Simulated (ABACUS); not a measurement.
# Run report: CdSe, band-structure run (part 1 of 2)

- system: CdSe (P6₃mc, 4 atoms in the cell)
- method: Kohn-Sham DFT of a periodic cell, PBEsol, SG15 ONCV 1.2 PBE, no spin polarisation (ABACUS 3.10.1)

The structure derives from an entry of the Crystallography Open Database. It belongs to a series of runs on one base structure; here: bands on the converged density.

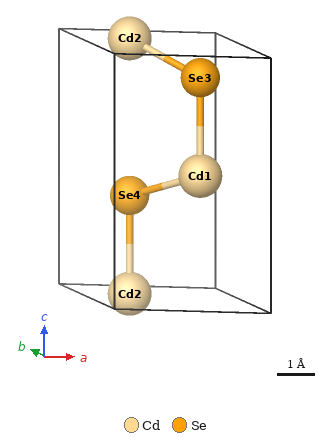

**Figure 1.** The input geometry (ball-and-stick view of the cell of the calculation, seen slightly off an axis; atoms are numbered from 1 in the order of the input). Near neighbours in the crystal (not all of them lie inside the picture): Cd has 4 Se at 2.61 to 2.70 Å; Se has 4 Cd at 2.61 to 2.70 Å.

Results in brief:

| quantity | value |
| --- | --- |
| outcome | converged |
| space group (tolerance 0.01 Å) | P6₃mc (186) |
| electrons treated | 52 |
| Fermi energy of the self-consistent step | 7.442 eV |
| gap on the band path | 0.54 eV |
| hardware | 4 threads of Intel Xeon (Sapphire Rapids), 16 GiB of memory available, shared host |

Input:
```
INPUT_PARAMETERS
suffix              CdSe
calculation         nscf
basis_type          pw
pseudo_dir          ./
symmetry            -1
dft_functional      pbesol
ecutwfc             103.0
pseudo_rcut         10
nspin               1
nbands              38
ks_solver           dav
smearing_method     fd
smearing_sigma      0.00367493
scf_thr             1e-08
scf_nmax            100
mixing_type         broyden
mixing_beta         0.7
init_chg            file
pw_diag_thr         1e-07
out_band            1
kpar                4
```

File STRU:
```
ATOMIC_SPECIES
Cd 112.4140 Cd_ONCV_PBE-1.2.upf
Se 78.9710 Se_ONCV_PBE-1.2.upf

LATTICE_CONSTANT
1.8897261246

LATTICE_VECTORS
4.3000000000 0.0000000000 0.0000000000
-2.1500000000 3.7239092363 0.0000000000
0.0000000000 0.0000000000 7.0200000000

ATOMIC_POSITIONS
Direct

Cd
0.0
2
0.6666666667 0.3333333333 0.5000000000 1 1 1
0.3333333333 0.6666666667 0.0000000000 1 1 1

Se
0.0
2
0.6666666667 0.3333333333 0.8850000000 1 1 1
0.3333333333 0.6666666667 0.3850000000 1 1 1
```

File KPT:
```
K_POINTS
12
Line
0.00000000 0.00000000 0.00000000 10 // G
0.50000000 0.00000000 0.00000000 10 // M
0.33333333 0.33333333 0.00000000 10 // K
0.00000000 0.00000000 0.00000000 10 // G
0.00000000 0.00000000 0.50000000 10 // A
0.50000000 0.00000000 0.50000000 10 // L
0.33333333 0.33333333 0.50000000 10 // H
0.00000000 0.00000000 0.50000000 1 // A
0.50000000 0.00000000 0.50000000 10 // L
0.50000000 0.00000000 0.00000000 1 // M
0.33333333 0.33333333 0.00000000 10 // K
0.33333333 0.33333333 0.50000000 1 // H
```

Launched with:
```bash
OMP_NUM_THREADS=1 mpirun -np 4 abacus > log
```

Log:
```
ABACUS v3.10.1

               Atomic-orbital Based Ab-initio Computation at UStc

 ------------------------------------------------------------------------------------

 READING GENERAL INFORMATION
                           global_out_dir = OUT.CdSe/
                           global_in_card = INPUT
                               pseudo_dir = ./
                              orbital_dir =
                                    DSIZE = 4
                                    GSIZE = 1

 READING UNITCELL INFORMATION
                                    ntype = 2
                  lattice constant (Bohr) = 1.88973
              lattice constant (Angstrom) = 1

 READING ATOM TYPE 1
                               atom label = Cd
                      L=0, number of zeta = 1
                      L=1, number of zeta = 1
                      L=2, number of zeta = 1
             number of atom for this type = 2

 READING ATOM TYPE 2
                               atom label = Se
                      L=0, number of zeta = 1
                      L=1, number of zeta = 1
                      L=2, number of zeta = 1
             number of atom for this type = 2

                        TOTAL ATOM NUMBER = 4
DIRECT COORDINATES
    atom                   x                   y                   z     mag                  vx                  vy                  vz
taud_Cd1            0.6666666667        0.3333333333        0.5000000000  0.0000        0.0000000000        0.0000000000        0.0000000000
taud_Cd2            0.3333333333        0.6666666667        0.0000000000  0.0000        0.0000000000        0.0000000000        0.0000000000
taud_Se1            0.6666666667        0.3333333333        0.8850000000  0.0000        0.0000000000        0.0000000000        0.0000000000
taud_Se2            0.3333333333        0.6666666667        0.3850000000  0.0000        0.0000000000        0.0000000000        0.0000000000

                          Volume (Bohr^3) = 758.58
                             Volume (A^3) = 112.41

 Lattice vectors: (Cartesian coordinate: in unit of a_0)
                 +4.3                  +0                  +0
                -2.15            +3.72391                  +0
                   +0                  +0               +7.02
 Reciprocal vectors: (Cartesian coordinate: in unit of 2 pi/a_0)
            +0.232558           +0.134268                  -0
                   -0           +0.268535                  -0
                   +0                  -0            +0.14245
 The esolver type has been set to : ksdft_pw

                PAO radial cut off (Bohr) = 10

 Read in pseudopotential file is Cd_ONCV_PBE-1.2.upf
                     pseudopotential type = NC
          exchange-correlation functional = PBE
                 nonlocal core correction = 0
                        valence electrons = 20
                                     lmax = 2
                           number of zeta = 0
                     number of projectors = 6
                           L of projector = 0
                           L of projector = 0
                           L of projector = 1
                           L of projector = 1
                           L of projector = 2
                           L of projector = 2
 XC functional updated to : pbesol
          exchange-correlation functional = PBESOL
                PAO radial cut off (Bohr) = 10

 Read in pseudopotential file is Se_ONCV_PBE-1.2.upf
                     pseudopotential type = NC
          exchange-correlation functional = PBE
                 nonlocal core correction = 0
                        valence electrons = 6
                                     lmax = 2
                           number of zeta = 0
                     number of projectors = 6
                           L of projector = 0
                           L of projector = 0
                           L of projector = 1
                           L of projector = 1
                           L of projector = 2
                           L of projector = 2
 XC functional updated to : pbesol
          exchange-correlation functional = PBESOL
     initial pseudo atomic orbital number = 0

 SETUP THE ELECTRONS NUMBER
            electron number of element Cd = 20
      total electron number of element Cd = 40
            electron number of element Se = 6
      total electron number of element Se = 12
            AUTOSET number of electrons:  = 52
                           occupied bands = 26
                                   NBANDS = 38
                                   NLOCAL = 36

%%%%%%%%%%%%%%%%%%%%%%%%%%%%%%%%%%%%%%%%%%%%%%%%%%%%%%%%%%%%%%%%%%%%%%%%%%%%%%%%%%%%%%%%%%%%%%%%%%%%%%%%%%
 Warning: the number of valence electrons in pseudopotential > 12 for Cd: [Kr] 4d10 5s2
 Pseudopotentials with additional electrons can yield (more) accurate outcomes, but may be less efficient.
 If you're confident that your chosen pseudopotential is appropriate, you can safely ignore this warning.
%%%%%%%%%%%%%%%%%%%%%%%%%%%%%%%%%%%%%%%%%%%%%%%%%%%%%%%%%%%%%%%%%%%%%%%%%%%%%%%%%%%%%%%%%%%%%%%%%%%%%%%%%%

 SETUP THE PLANE WAVE BASIS
 energy cutoff for charge/potential (unit:Ry) = 412
            fft grid for charge/potential = [ 54, 54, 90 ]
                        fft grid division = [ 1, 1, 1 ]
        big fft grid for charge/potential = [ 54, 54, 90 ]
                                     nbxx = 262440
                                     nrxx = 262440

 SETUP PLANE WAVES FOR CHARGE/POTENTIAL
                    number of plane waves = 107179
                         number of sticks = 1891

 PARALLEL PW FOR CHARGE/POTENTIAL
     PROC   COLUMNS(POT)             PW
        1           1891         107179
 --------------- sum -------------------
        1           1891         107179
                            number of |g| = 4611
                                  max |g| = 37.2609
                                  min |g| = 0

----------- Double Check Mixing Parameters Begin ------------
mixing_type: broyden
mixing_beta: 0.7
mixing_gg0: 1
mixing_gg0_min: 0.1
mixing_ndim: 8
----------- Double Check Mixing Parameters End ------------

 SETUP K-POINTS
                                    nspin = 1
                                   nkstot = 93
K-POINTS DIRECT COORDINATES
 KPOINTS    DIRECT_X    DIRECT_Y    DIRECT_Z  WEIGHT
       1  0.00000000  0.00000000  0.00000000  1.0000
       2  0.05000000  0.00000000  0.00000000  1.0000
       3  0.10000000  0.00000000  0.00000000  1.0000
       4  0.15000000  0.00000000  0.00000000  1.0000
       5  0.20000000  0.00000000  0.00000000  1.0000
       6  0.25000000  0.00000000  0.00000000  1.0000
       7  0.30000000  0.00000000  0.00000000  1.0000
       8  0.35000000  0.00000000  0.00000000  1.0000
       9  0.40000000  0.00000000  0.00000000  1.0000
      10  0.45000000  0.00000000  0.00000000  1.0000
      11  0.50000000  0.00000000  0.00000000  1.0000
      12  0.48333333  0.03333333  0.00000000  1.0000
      13  0.46666667  0.06666667  0.00000000  1.0000
      14  0.45000000  0.10000000  0.00000000  1.0000
      15  0.43333333  0.13333333  0.00000000  1.0000
      16  0.41666666  0.16666666  0.00000000  1.0000
      17  0.40000000  0.20000000  0.00000000  1.0000
      18  0.38333333  0.23333333  0.00000000  1.0000
      19  0.36666666  0.26666666  0.00000000  1.0000
      20  0.35000000  0.30000000  0.00000000  1.0000
      21  0.33333333  0.33333333  0.00000000  1.0000
      22  0.30000000  0.30000000  0.00000000  1.0000
      23  0.26666666  0.26666666  0.00000000  1.0000
      24  0.23333333  0.23333333  0.00000000  1.0000
      25  0.20000000  0.20000000  0.00000000  1.0000
      26  0.16666666  0.16666666  0.00000000  1.0000
      27  0.13333333  0.13333333  0.00000000  1.0000
      28  0.10000000  0.10000000  0.00000000  1.0000
      29  0.06666667  0.06666667  0.00000000  1.0000
      30  0.03333333  0.03333333  0.00000000  1.0000
[... 63 further k points ...]

           k-point number in this process = 24
       minimum distributed K point number = 23

[... K-POINTS CARTESIAN COORDINATES: 24 rows ...]

[... K-POINTS DIRECT COORDINATES: 24 rows ...]

 SETUP PLANE WAVES FOR WAVE FUNCTIONS
     energy cutoff for wavefunc (unit:Ry) = 103
              fft grid for wave functions = [ 54, 54, 90 ]
                    number of plane waves = 15483
                         number of sticks = 511

 PARALLEL PW FOR WAVE FUNCTIONS
     PROC   COLUMNS(POT)             PW
        1            511          15483
 --------------- sum -------------------
        1            511          15483

 SETUP NONLOCAL PSEUDOPOTENTIALS IN PLANE WAVE BASIS
 Cd non-local projectors:
 projector 1 L=0
 projector 2 L=0
 projector 3 L=1
 projector 4 L=1
 projector 5 L=2
 projector 6 L=2
 Se non-local projectors:
 projector 1 L=0
 projector 2 L=0
 projector 3 L=1
 projector 4 L=1
 projector 5 L=2
 projector 6 L=2
      TOTAL NUMBER OF NONLOCAL PROJECTORS = 72

 Init Non-Local PseudoPotential table :
 Init Non-Local-Pseudopotential done.

                                     npwx = 13441

 -------------------------------------------
 NONSELF-CONSISTENT
 -------------------------------------------
                                 init_chg = file
 try to read charge from file
 Read in the charge density: OUT.CdSe//CdSe-CHARGE-DENSITY.restart

 PW ALGORITHM --------------- ION=   1  ELEC=   1--------------------------------

 k(1/93) Iter steps (avg)=16 threshold=1e-07

 k(2/93) Iter steps (avg)=15 threshold=1e-07

 k(3/93) Iter steps (avg)=17 threshold=1e-07

 k(4/93) Iter steps (avg)=16 threshold=1e-07
 k(5/93) Iter steps (avg)=17 threshold=1e-07

 k(6/93) Iter steps (avg)=19 threshold=1e-07

 k(7/93) Iter steps (avg)=17 threshold=1e-07
 k(8/93) Iter steps (avg)=15 threshold=1e-07

 k(9/93) Iter steps (avg)=16 threshold=1e-07

 k(10/93) Iter steps (avg)=16 threshold=1e-07
 k(11/93) Iter steps (avg)=19 threshold=1e-07
 k(12/93) Iter steps (avg)=16 threshold=1e-07
 k(13/93) Iter steps (avg)=20 threshold=1e-07
 k(14/93) Iter steps (avg)=18 threshold=1e-07
 k(15/93) Iter steps (avg)=21 threshold=1e-07
 k(16/93) Iter steps (avg)=19 threshold=1e-07
 k(17/93) Iter steps (avg)=17 threshold=1e-07
 k(18/93) Iter steps (avg)=16 threshold=1e-07
 k(19/93) Iter steps (avg)=16 threshold=1e-07

 k(20/93) Iter steps (avg)=15 threshold=1e-07
 k(21/93) Iter steps (avg)=16 threshold=1e-07
 k(22/93) Iter steps (avg)=17 threshold=1e-07
 k(23/93) Iter steps (avg)=18 threshold=1e-07
 k(24/93) Iter steps (avg)=18 threshold=1e-07
[... levels at 24 k points of this process ...]

 Density error is 0.00000000000
                          Error Threshold = 1.00000000000e-07
```
